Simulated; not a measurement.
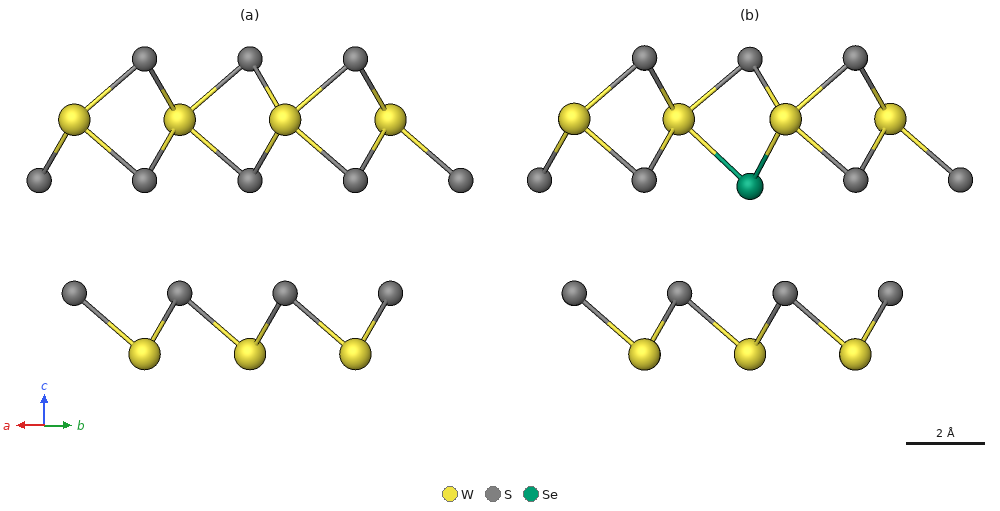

Left: perfect WS2. Right: the same region with one point defect, after relaxing the atoms in a supercell of 42 sites. A ball-and-stick model of the atoms within 6.0 Å of one point, in a slice 5.0 Å thick across the line of sight, seen along [110].

These are results of an electronic-structure code, DFT PBE+D3(BJ), scalar-relativistic, plane waves, PAW, not measurements. Set-up: plane-wave cutoff 420 eV; k-point mesh 2 × 2 × 2; occupations gaussian; smearing width 0.01 eV; collinear spin. The cell is small and the k-mesh coarse, so the numbers are rough. A uniform background neutralises the charged cell. The axes drawn are those of the host's conventional cell.

Question: Which defect is it?

Answer: A sulfur atom is replaced by selenium.

The charge state of the cell is −1.

Question: How does the lattice respond?

Answer: In the host the S atom has 3 W at 2.41 Å; the Se atom ends with 3 W at 2.54 Å. Of the host's atoms, a sulfur atom moves furthest from its site, by 0.03 Å. The Se atom itself moves about 0.15 Å from where it was put, the exact value depending on how a shift of the host is counted.

Wall-clock times with 42 atoms in the input, where recorded: PBE+D3(BJ) single point, 20 s on 4 threads of Arm Neoverse V1; PBE+D3(BJ) relaxation, 4.7 min on 4 threads of Arm Neoverse V2. This isn't a like-for-like benchmark. The machines were shared, and the program was a development build.
